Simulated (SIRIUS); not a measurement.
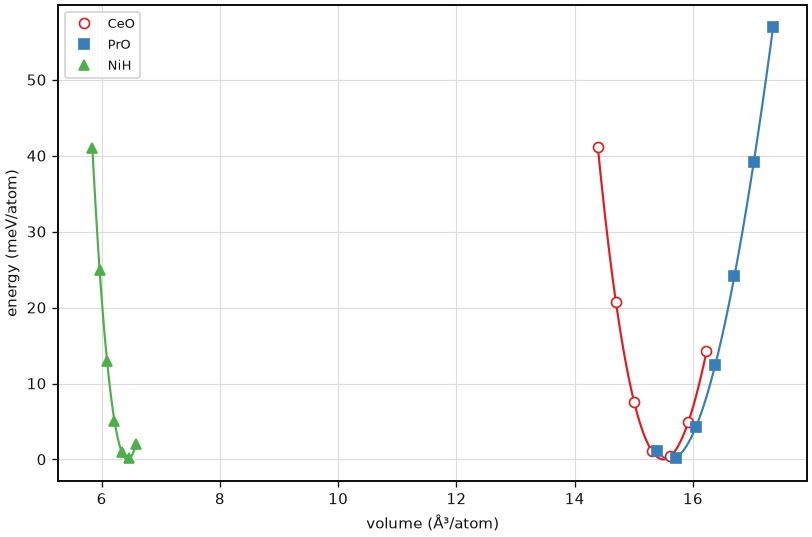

**Figure.** Energy against volume, with one curve for each compound, for CeO, NiH and PrO (all in space group Fm-3m (No. 225)).

Settings that differ: CeO: k mesh 9×9×9; PrO: k mesh 9×9×9; NiH: k mesh 12×12×12.

The fitted equilibrium volumes, smallest first, are NiH 6.438, CeO 15.500, PrO 15.611 Å³/atom. The fitted bulk moduli, smallest first, are PrO 117.4, CeO 144.7, NiH 203.0 GPa.

Calculation (SIRIUS 7.12.0): all-electron LAPW DFT, collinear spins; energies at scaled volumes of the given cell, shape and fractions fixed, counted from the fit's minimum, third-order Birch-Murnaghan fit. Level: PBE, collinear spin.

occupations Fermi–Dirac; smearing width 0.05 eV; potentials all electron FP LAPW.

Note: may lie on a higher state (CeO, PrO).

Cost: 3 timed runs behind this (PBE equation of state; inputs of 2 atoms) took 4.8 to 33 min of wall time each, on 1 to 2 threads of Arm Neoverse V2. The hosts were shared, so the times are rough.
